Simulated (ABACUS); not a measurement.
## Energy of C along an even scaling of the cell

System: C (4 atoms in the cell).
Method: Kohn-Sham DFT of a periodic cell, PBE, PseudoDojo NC SR 0.4.1 PBE standard, no spin polarisation (ABACUS 3.10.1).

The 7 runs differ only in the geometry, by an even scaling of the cell at fixed fractional positions. The structure derives from an entry of the Crystallography Open Database.

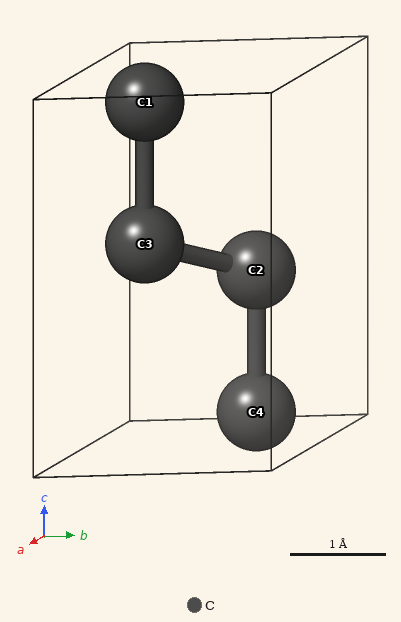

Figure 1. The structure of run 4 (ball-and-stick view of the cell of the calculation, seen slightly off an axis; atoms are numbered from 1 in the order of the input).

## The input of run 4
```
INPUT_PARAMETERS
suffix              C
calculation         scf
basis_type          pw
pseudo_dir          ./
symmetry            1
dft_functional      pbe
ecutwfc             82
pseudo_rcut         10
nspin               1
nbands              12
ks_solver           dav
smearing_method     fd
smearing_sigma      0.00367493
scf_thr             1e-08
scf_nmax            100
mixing_type         broyden
mixing_beta         0.7
cal_force           1
cal_stress          1
kpar                4
```

## File STRU of run 4
```
ATOMIC_SPECIES
C 12.0110 C.upf

LATTICE_CONSTANT
1.8897261246

LATTICE_VECTORS
2.5221000000 0.0000000000 0.0000000000
-1.2610500000 2.1842026709 0.0000000000
0.0000000000 0.0000000000 4.1186000000

ATOMIC_POSITIONS
Direct

C
0.0
4
0.6666666667 0.3333333333 0.9375000000 1 1 1
0.3333333333 0.6666666667 0.4375000000 1 1 1
0.6666666667 0.3333333333 0.5625000000 1 1 1
0.3333333333 0.6666666667 0.0625000000 1 1 1
```

## File KPT of run 4
```
K_POINTS
0
Gamma
12 12 7 0 0 0
```

Command:
```bash
OMP_NUM_THREADS=1 mpirun -np 4 abacus > log
```

Lattice vectors (Å) and fractional positions of run 4:
```
   2.522100    0.000000    0.000000
  -1.261050    2.184203    0.000000
   0.000000    0.000000    4.118600
C   0.666667  0.333333  0.937500
C   0.333333  0.666667  0.437500
C   0.666667  0.333333  0.562500
C   0.333333  0.666667  0.062500
```

Run 3 differs from it as follows:
```diff
-2.5221000000 0.0000000000 0.0000000000
--1.2610500000 2.1842026709 0.0000000000
-0.0000000000 0.0000000000 4.1186000000
+2.5051726443 0.0000000000 0.0000000000
+-1.2525863222 2.1695431509 0.0000000000
+0.0000000000 0.0000000000 4.0909575564
```

## Results, with one run withheld

```tsv
run	volume per atom (Å³)	free energy per atom, from the lowest run given (meV)	pressure (GPa)	gap on the mesh (eV)
1	5.332	38.59	34.12	3.23
2	5.445	18.33	22.84	3.30
3	5.559	?	?	?
4	5.672	0.00	3.23	3.43
5	5.786	0.62	−5.28	3.50
6	5.899	7.00	−13.03	3.55
7	6.012	18.62	−20.09	3.61
```

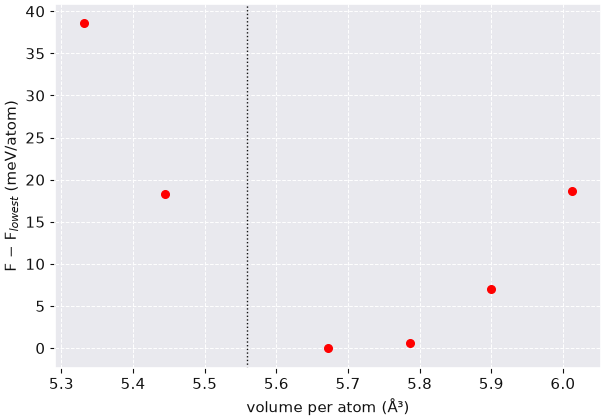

Figure 2. Free energy per atom of the runs given; the dotted line marks run 3.

What should run 3 give?

A cubic polynomial in V^(−2/3) (the Birch–Murnaghan form), fitted to the 6 runs given, misses them by at most 0.03 meV per atom. With x = V^(−2/3) − 0.31403 Å⁻², it reads F = −0.22492 + 441.53 x + 1.778e+05 x² − 69314 x³ (meV per atom). At run 3 it gives 5.64 meV per atom, and the run itself gives 5.70. The slope of the fit gives a pressure −dF/dV of 12.77 GPa there, and the run prints 12.58 GPa. The two needn't agree exactly: the fit is approximate, and the printed stress carries an error of its own. The fit has its minimum at 5.716 Å³ per atom, where V d²F/dV² gives 434 GPa. Cell shape and fractional positions are held, so this is the stiffness under even scaling; the relaxed bulk modulus wasn't computed. The gap on the mesh goes, without turning, from 3.23 eV in run 1 to 3.61 eV in run 7; run 3 has 3.37 eV. These are gaps of this functional on this mesh, which can miss the band edges; they aren't the measured gap.

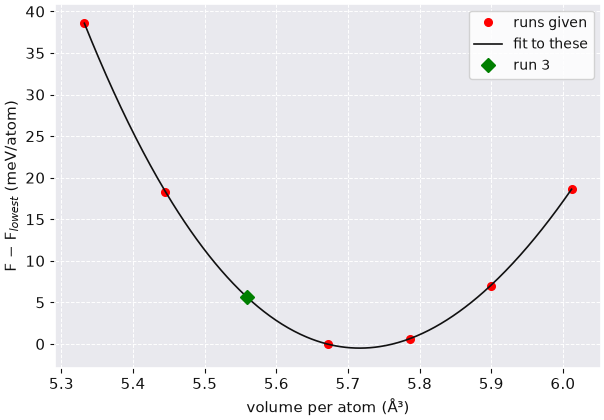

Figure 3. The fit and the withheld run.

## Some lines of the output (run 3)
```
[...]
                          Volume (Bohr^3) = 150.047
                             Volume (A^3) = 22.2347
 E_Fermi        1.0666905836         14.5130699395
 E_Fermi        1.1382891289         15.4872181248
 E_Fermi        1.1557359770         15.7245946713
 E_Fermi        1.1548494693         15.7125331145
 E_Fermi        1.1555832440         15.7225166323
 E_KS(sigma->0) -48.1408792874       -654.9902650392
 E_Fermi        1.1555775260         15.7224388340
 final etot is -654.99026504 eV
 EFERMI = 15.722438834 eV
 TOTAL-PRESSURE: 125.770259 KBAR
 !FINAL_ETOT_IS -654.9902650392166379 eV
```

Timing: 7 timed runs behind this (PBE equation of state; inputs of 4 atoms) took 7.1 to 10 s of wall time each (median 8.2 s), on 4 MPI ranks of AMD EPYC 7R43 (Zen 3). The hosts were shared with other jobs.
